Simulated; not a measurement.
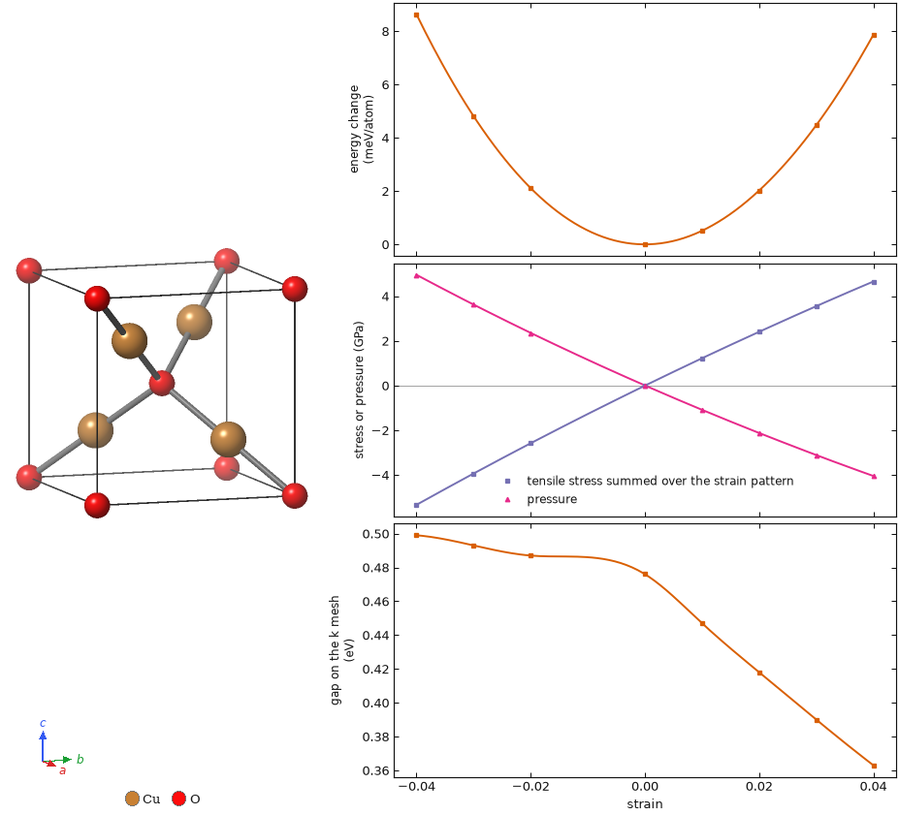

How it was computed, with an electronic-structure code: homogeneous strain of a crystal along one Voigt pattern with engineering shear, fractional coordinates fixed, by plane-wave density functional theory with PAW datasets, free energies less that of the undisturbed cell, pressure positive in compression; scalar-relativistic. Level: PBE, no spin polarisation.

wave cutoff 420 eV; k mesh 8×8×8; occupations Gaussian; smearing width 0.05 eV; k shift (0, 0, 0) (mesh steps); start relaxed; strain pattern (0, 1, 0, 0, 0, 0) (xx yy zz yz xz xy with engineering shear).

The given structure:
```yaml
crystal:
  lattice:
    - [4.29824, 0.00000, 0.00000]
    - [0.00000, 4.29824, 0.00000]
    - [0.00000, 0.00000, 4.29824]
  atoms:
    - { symbol: Cu, position: [0.25000, 0.25000, 0.25000] }
    - { symbol: Cu, position: [0.25000, 0.75000, 0.75000] }
    - { symbol: Cu, position: [0.75000, 0.75000, 0.25000] }
    - { symbol: Cu, position: [0.75000, 0.25000, 0.75000] }
    - { symbol: O, position: [0.00000, 0.00000, 0.00000] }
    - { symbol: O, position: [0.50000, 0.50000, 0.50000] }
```

Caption: Energy change, tensile stress summed over the strain pattern, pressure and gap on the k mesh against strain for Cu₂O, space group Pn-3m (No. 224). The cell is drawn beside the plot.

The energy rises on both sides of the starting structure, which is therefore a minimum along this path. The energy change is 8.63 meV/atom at strain −0.04 and 7.86 meV/atom at 0.04; the lowest computed point is at strain 0.00 (0.00 meV/atom). The tensile stress summed over the strain pattern rises from −5.336 GPa at strain −0.04 to 4.653 GPa at 0.04, and changes sign near 0.00. The pressure falls from 4.953 GPa at strain −0.04 to −4.046 GPa at 0.04, and changes sign near 0.00. The gap on the k mesh stays open and runs from 0.499 eV at strain −0.04 to 0.363 eV at 0.04.

Run times: 8 of the runs behind this (PBE single point; inputs of 6 atoms) needed 21 to 52 s of wall time each (median 42 s), on one thread of Intel Xeon at 2.5 GHz (Skylake/Cascade Lake). Launch command: `dft run input.yaml --threads 1 --pin off --max-ram 2560MiB --backend cpu --events-out ev --progress --plain --runs-dir out`. The hosts were shared with other jobs. The program was a development build.
